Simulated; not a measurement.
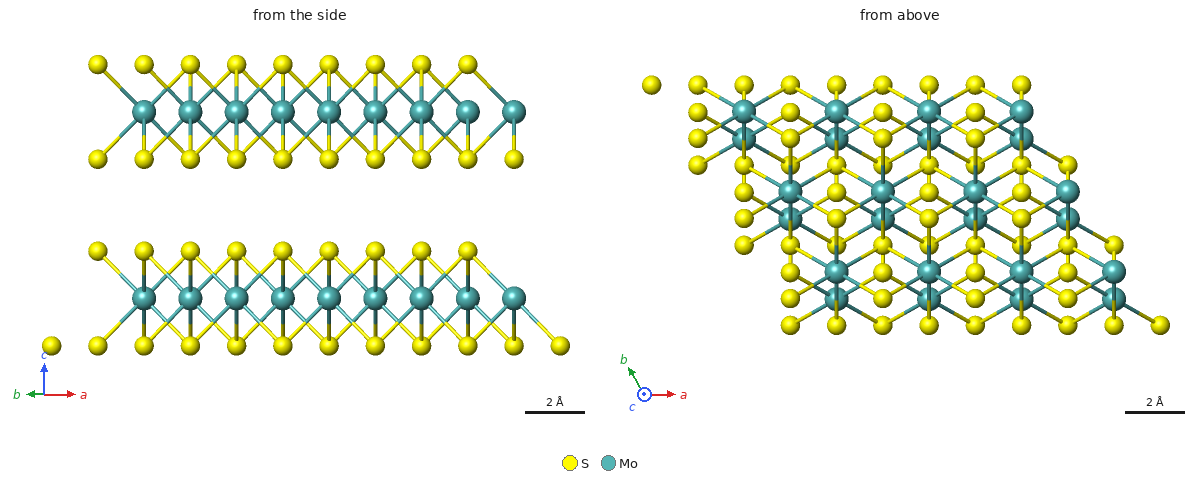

A ball-and-stick picture of a periodic slab, seen from the side and from above. The surface normal points up in side views; the vacuum is left out. 4×3 cells are drawn in the plane, with atoms at the edges repeated.

The cell holds 2 Mo, 4 S.

> What is exposed at the top and at the bottom?

The top face ends in S, the bottom face in S. The two faces are alike.

> Read the thickness off the scale bar.

About 10 Å from the lowest to the highest atom.

> What is the stacking of atomic planes, top to bottom?

Six planes: S / Mo / S / S / Mo / S.

The structure comes from a structure based on an entry of the Crystallography Open Database, from which a slab or single sheet was cut. The atomic positions were relaxed with DFT PBE+D3(BJ), scalar-relativistic, plane waves, PAW, with some atoms or coordinates held.

Cost: the PBE+D3(BJ) relaxation behind this (6 atoms in its input) took 6 min of wall time on 2 threads of Arm Neoverse V1, with a peak memory of 1.2 GiB. The host was shared, so the time is rough. The program was a development build.
